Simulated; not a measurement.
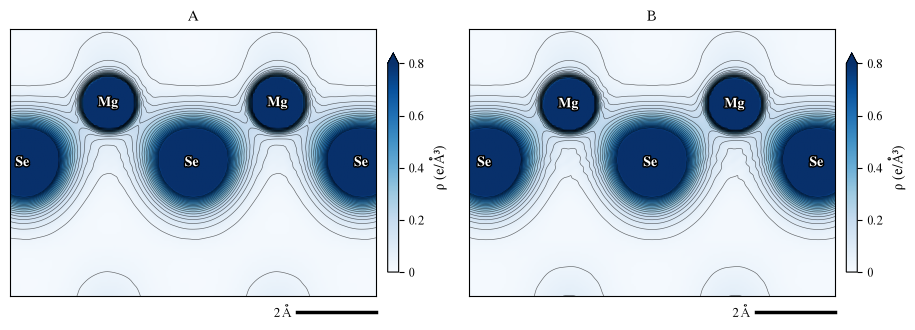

MgSe. The valence charge density (pseudo) of two cells that differ in size, on the (11̄0) plane of each (indices in the axes of the calculation cell), at one length scale and on one colour scale; one has 26.2 and the other 27.7 Å³ an atom.

Theory: Kohn-Sham DFT of a periodic cell, PBE0, built-in PAW.

Core electrons are frozen (PAW), and the valence fields are smoothed inside the atomic spheres.

Which is the denser cell? Describe the effect of the change.

Panel B is the smaller cell, by 6 % in volume. From the larger cell to the smaller, the shortest Mg–Se contact goes from 2.62 to 2.57 Å, and the density at its midpoint from 0.33 to 0.35 e/Å³; the pressure goes from −2.2 to 0.5 GPa; the Kohn–Sham gap goes from 4.0 eV to 4.3 eV.

Run times: of two timed runs behind this (PBE0 single point; inputs of 2 atoms), the shorter needed 10 s of wall time and the longer 15 s, on 2 threads of Intel Xeon at 2.7 GHz. The hosts were shared with other jobs. The program was a development build.
